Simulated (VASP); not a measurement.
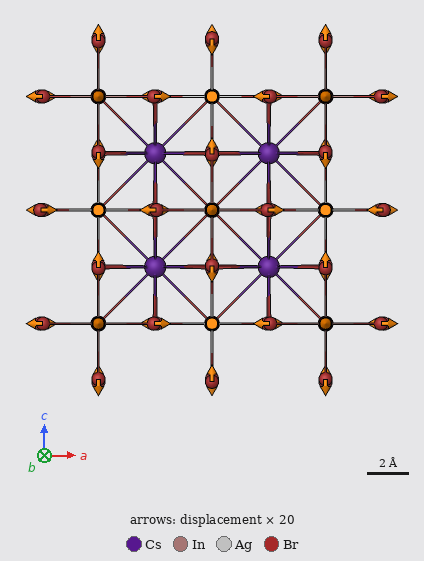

A relaxation of solid Cs2InAgBr6 (set up in Fm-3m). The starting structure is drawn; orange arrows show the displacements (the part carried along by the change of the cell is left out), magnified 20 times.

A ball-and-stick model of the conventional cell (4 times the calculation's cell), seen along the b axis. Lengths and directions refer to the drawn axes.

The run lets cell and atoms move.

All numbers below come from VASP, Kohn-Sham DFT of a periodic cell, LDA, VASP PAW LDA potentials, recommended.

Input file:
```
PREC = Accurate
ENCUT = 600
EDIFF = 1E-6
ISMEAR = 1
SIGMA = 0.1
LREAL = False
LASPH = True
NELM = 80
ALGO = Normal
ISIF = 3
LWAVE = False
LCHARG = False
IBRION = 2
NSW = 90
EDIFFG = -0.01
KPAR = 4
```

Command:
```bash
cat potpaw_LDA.64/Cs_sv/POTCAR potpaw_LDA.64/In_d/POTCAR potpaw_LDA.64/Ag/POTCAR potpaw_LDA.64/Br/POTCAR > POTCAR
mpirun -np 4 vasp_std > vasp.out
```

### What happened in the run?

The largest moves relative to the cell, 0.043 Å, are those of Br atoms. In and Cs and Ag stay in place. Cell: a = b = c 11.224 → 10.735 Å (−4.4 %). Volume −12.5 %. Some distances before and after: Br–Cs 3.969 → 3.796 Å, Ag–Br 2.873 → 2.705 Å, Br–In 2.739 → 2.663 Å. The space group stays Fm-3m (No. 225). Over 6 geometry steps the energy falls by 52.8 meV per atom. The largest force component goes from 0.019 to 0.0015 eV/Å. Pressure: −3.25 GPa at the start and −0.04 GPa at the end. The volume changes by over a tenth within one run on a fixed set of plane waves, so the end point should be relaxed again from the new cell.

The LDA cell relaxation behind this (10 atoms in its input) needed 5.9 min on 4 MPI ranks of Intel Xeon 6975P-C (Granite Rapids). The host was shared, so the time is rough.
